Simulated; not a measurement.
Consider Al5W.

Input file:

```
crystal:
  lattice:
    - [4.9601163083, 0.0, 0.0]
    - [-2.4800581541, 4.2955867287, 0.0]
    - [0.0, 0.0, 8.9694734417]
  atoms:
    - { symbol: Al, position: [0.0, 0.0, 0.75] }
    - { symbol: Al, position: [0.0, 0.0, 0.25] }
    - { symbol: Al, position: [0.3333333333, 0.6666666667, 0.75] }
    - { symbol: Al, position: [0.6666666667, 0.3333333333, 0.25] }
    - { symbol: Al, position: [0.3380827816, 0.3380827816, 0.0] }
    - { symbol: Al, position: [0.0, 0.3380827816, 0.5] }
    - { symbol: Al, position: [0.3380827816, 0.0, 0.5] }
    - { symbol: Al, position: [0.6619172184, 0.0, 0.0] }
    - { symbol: Al, position: [0.0, 0.6619172184, 0.0] }
    - { symbol: Al, position: [0.6619172184, 0.6619172184, 0.5] }
    - { symbol: W, position: [0.3333333333, 0.6666666667, 0.25] }
    - { symbol: W, position: [0.6666666667, 0.3333333333, 0.75] }
basis:
  ecutwfc: 420
kpoints:
  mp_grid: { grid: [9, 9, 4] }
hamiltonian:
  xc: pbe
scf:
  occupations: { method: gaussian, width: 0.1 }
output:
  forces: true
  stress: true
  eigenvalues: true
  write_density: true
  write_potential: true
  elf: true
  volumetric_format: npy
relax:
  adjacent_minimum: "off"
  f_tol: 0.01
  max_steps: 30
  cell: { stress_tol: 0.1, fix: [volume] }
```

Launched as:

```sh
dft run input.yaml --threads 2 --pin off --max-ram 5120MiB --backend cpu --events-out ev --progress --plain --runs-dir out
```

Below, planes, directions and counts refer to the conventional cell (a = 4.96 Å, b = 4.96 Å, c = 8.96 Å, α = 90.00°, β = 90.00°, γ = 120.00°).

The fields are those of the relaxed geometry.

Space group P6₃22; a structure from a database of computed crystals, not necessarily the ambient phase; changed on purpose from its base cell (volume × 1.03, shape and atoms relaxed); computed pressure about −3 GPa in this cell.

Method: DFT PBE, scalar-relativistic, plane waves, PAW.

**What can the converged valence pseudo-density and electron localisation function tell about the bonding?**

Al–Al (2.87 Å): ρ at the midpoint is about 0.19 e/Å³; the ELF is about 0.45 at the midpoint.
Al–W (2.87 Å): ρ is about 0.29 e/Å³ halfway; the ELF is about 0.50 at the midpoint.

**Metal or insulator at this level of theory?**

It has no gap at the Fermi level at this level of theory.

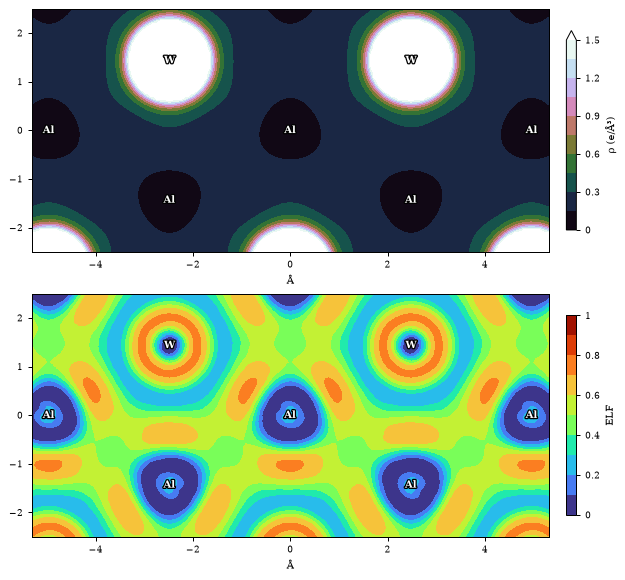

Computed valence pseudo-density and electron localisation function on the (001) plane of the conventional cell, in this order. 

Core electrons are frozen (PAW), and the valence fields are smoothed inside the atomic spheres.

The PBE fixed-volume relaxation behind this (12 atoms in its input) needed 44 s (wall time) on 2 threads of Intel Xeon 6975P-C (Granite Rapids). The host was shared, and the program was a development build.
